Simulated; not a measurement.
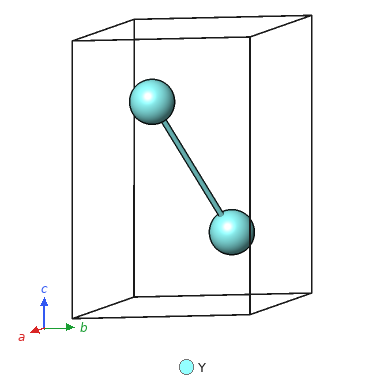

System: Y, space group P6_3/mmc (No. 194). The picture shows the conventional cell.

The given structure:
```cif
data_structure
_symmetry_space_group_name_H-M 'P 1'
_symmetry_Int_Tables_number 1
_cell_length_a 3.5975
_cell_length_b 3.5975
_cell_length_c 5.5858
_cell_angle_alpha 90.000
_cell_angle_beta 90.000
_cell_angle_gamma 120.001
_cell_volume 62.61
loop_
_atom_site_label
_atom_site_type_symbol
_atom_site_fract_x
_atom_site_fract_y
_atom_site_fract_z
_atom_site_occupancy
Y1 Y 0.33333 0.66667 0.25000 1
Y2 Y 0.66667 0.33333 0.75000 1
```

How it was computed, with an electronic-structure code: elements put in turn on all sites of one element of the given relaxed cell, each crystal relaxed again keeping its symmetry; energy over elements is per atom, over the elements' standard states; plane waves with PAW datasets, Γ-centred k mesh; energies extrapolated to zero smearing. Level: PBEsol, no spin polarisation.

wave cutoff 420 eV.

What does the calculation give for the formation energies of the crystals made by putting other elements on the sites of Y? The cases: Cr; Bi; V; Sr; Al.

The lowest is Sr, at 0.0049 eV/atom; the next, Al, is 0.0317 eV/atom higher.

```json
{"element in place of Y": "Cr", "formation energy (eV/atom)": "0.4205", "volume per atom (Å³)": "11.48"}
{"element in place of Y": "Bi", "formation energy (eV/atom)": "0.0865", "volume per atom (Å³)": "30.00"}
{"element in place of Y": "V", "formation energy (eV/atom)": "0.2703", "volume per atom (Å³)": "13.32"}
{"element in place of Y": "Sr", "formation energy (eV/atom)": "0.0049", "volume per atom (Å³)": "52.36"}
{"element in place of Y": "Al", "formation energy (eV/atom)": "0.0366", "volume per atom (Å³)": "16.32"}
```

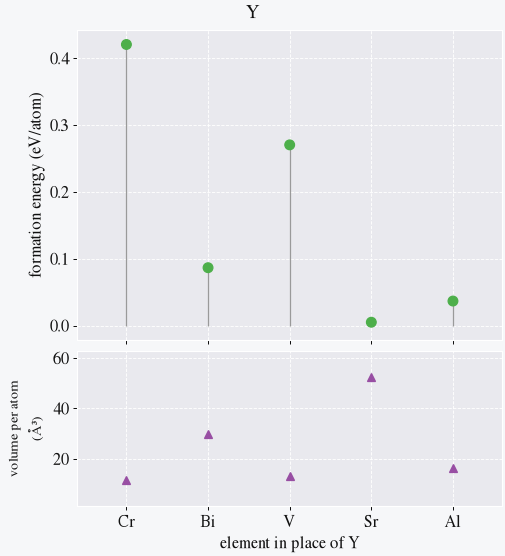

Keep in mind: no spin polarisation, a magnetic state may lie lower.

Cost: 6 timed runs behind this (PBEsol cell relaxation; inputs of 2 atoms) took 5.8 to 14 s of wall time each (median 6.3 s), on one thread of AMD EPYC 9R45 (Zen 5) or Arm Neoverse V2. Launch command: `dft run input.yaml --threads 1 --pin off --max-ram 2560MiB --backend cpu --events-out ev --progress --plain --runs-dir out`. The hosts were shared, and the program was a development build.
